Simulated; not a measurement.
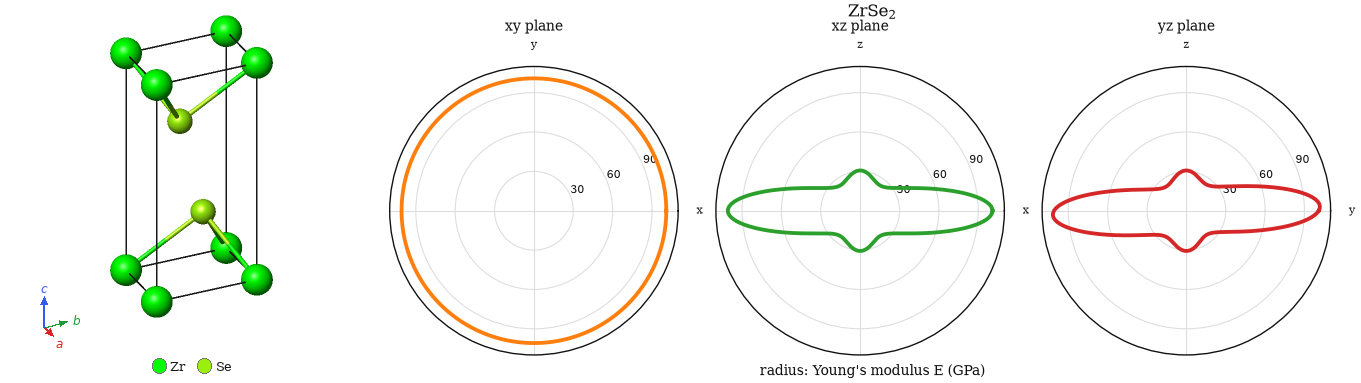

The picture above shows the Young's modulus as a function of direction in the xy, xz and yz planes for ZrSe₂, space group P-3m1 (No. 164). The cell is drawn beside the plot.

Structure:
```xyz
3
Lattice="3.7980 0.0000 0.0000 -1.8990 3.2892 0.0000 0.0000 0.0000 6.1920" Properties=species:S:1:pos:R:3 pbc="T T T"
Zr    0.0000    0.0000    0.0000
Se    1.8990    1.0964    4.6440
Se    0.0000    2.1928    1.5480
```

Method: plane-wave DFT, no spin polarisation; elastic constants in Voigt order on the axes of the given cell. Level: PBE.

| setting | value |
| --- | --- |
| k mesh | 6×6×4 |
| occupations | fixed |
| potentials | built-in PAW |
| wave cutoff | 420 eV |
| density cutoff | 1680 eV |
| program settings | xc grid level 2, xc grid task forces |

### How anisotropic is Young's modulus?

Over all directions E runs from 24 to 102 GPa, a ratio of 4.3, a strong anisotropy.

### What is E along the Cartesian axes and along their diagonal?

E is 101 GPa along x, 101 GPa along y and 31 GPa along z, and 29 GPa along the body diagonal x + y + z.

Time and hardware: the PBE elastic-constant run behind this (3 atoms in its input) took 67 s of wall time on 2 threads of Intel Xeon at 2.7 GHz, with a peak memory of 0.47 GiB. The host was shared, so the time is rough. The program was a development build.
